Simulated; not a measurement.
Here is a crystal structure:

```
Hf N
1.0
     3.22607    0.00000    0.00000
    -1.61304    2.79386    0.00000
     0.00000    0.00000   20.26556
Hf N
3 2
Direct
  0.00000 0.00000 0.37009
  0.66667 0.33333 0.50000
  0.33333 0.66667 0.62991
  0.33333 0.66667 0.43634
  0.00000 0.00000 0.56366
```

Work out the structure from the coordinates.

Chemical formula Hf3N2. Cell content 3 Hf, 2 N; Z = 1. The neighbours of N are six Hf in an octahedral arrangement at 2.27 to 2.30 Å. Hf takes two kinds of site: two a cell with three N in a trigonal pyramidal arrangement at 2.30 Å; one a cell with six N in an octahedral arrangement at 2.27 Å. Not all metal-metal contacts are counted. The bonds build Hf3N2 layers parallel to (001).

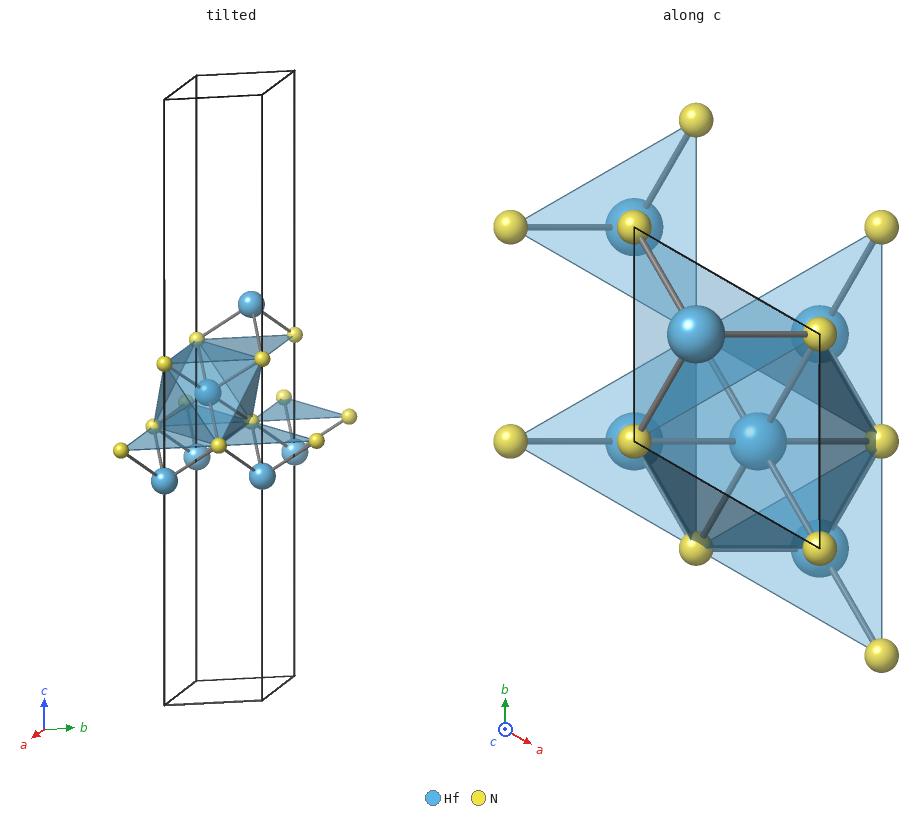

Polyhedral drawing of the structure, looking slightly off an axis and along the c axis. The frame is the simulation cell; atoms at its boundary are shown with their periodic copies. Some neighbours outside the box are added. Colours: hafnium blue, nitrogen yellow.

The cell started as a structure listed in the Materials Project, from which, or from its relaxed cell, a slab was cut. Earlier steps of the study may have refined or changed the cell and positions. It was run through an electronic-structure code as a DFT input.

Cost: a run of the PBE single point behind this (5 atoms in its input) took 13 s of wall time on 2 threads of Arm Neoverse V1, with a peak memory of 0.49 GiB. Launch command: `dft run input.yaml --threads 2 --pin off --max-ram 5632MiB --backend cpu --events-out ev --progress --plain --runs-dir out`. The host was shared with other jobs. The program was a development build.
